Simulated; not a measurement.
Given this structure:

```cif
data_structure
_symmetry_space_group_name_H-M 'P 1'
_symmetry_Int_Tables_number 1
_cell_length_a 3.8328
_cell_length_b 3.8328
_cell_length_c 25.2747
_cell_angle_alpha 90.000
_cell_angle_beta 90.000
_cell_angle_gamma 120.000
_cell_volume 321.55
loop_
_atom_site_label
_atom_site_type_symbol
_atom_site_fract_x
_atom_site_fract_y
_atom_site_fract_z
_atom_site_occupancy
P1 P 0.33333 0.66667 0.29674 1
Ga1 Ga 0.66667 0.33333 0.32827 1
P2 P 0.66667 0.33333 0.42174 1
Ga2 Ga 0.33333 0.66667 0.45327 1
P3 P 0.33333 0.66667 0.54673 1
Ga3 Ga 0.66667 0.33333 0.57826 1
P4 P 0.66667 0.33333 0.67173 1
Ga4 Ga 0.33333 0.66667 0.70326 1
```

Before looking at a picture, describe the arrangement of atoms.

Its composition is GaP. Cell content 4 Ga, 4 P; Z = 4. The numbers of neighbours within bonding distance are Ga 3 to 4 (mean 3.8) and P 3 to 4 (mean 3.8). The contacts within bonding distance build GaP layers parallel to (001).

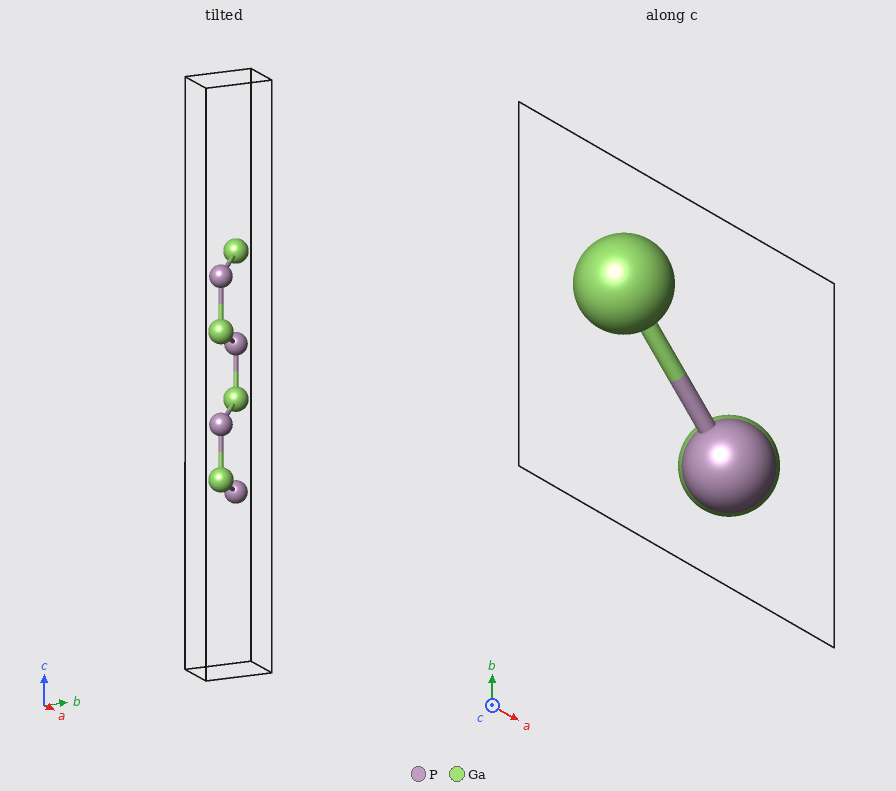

The image is a ball-and-stick drawing of a crystal, viewed slightly off an axis and along the c axis. The simulation cell is outlined; an atom on or near a face, edge or corner is repeated at each equivalent position. Colours: gallium green, phosphorus pink.

Origin of the cell: a structure based on an entry of the Materials Project, from which, or from its relaxed cell, a slab was cut. Earlier steps of the study may have refined or changed the cell and positions. It was set up as input for a calculation with the program.

The PBEsol single point behind this (8 atoms in its input) lasted 0.12 s of wall time on one thread of Intel Xeon at 2.5 GHz (Skylake/Cascade Lake). Command: `dft run input.yaml --threads 1 --pin off --max-ram 2560MiB --backend cpu --events-out ev --progress --plain --runs-dir out`. The host was shared with other jobs. The program was a development build.
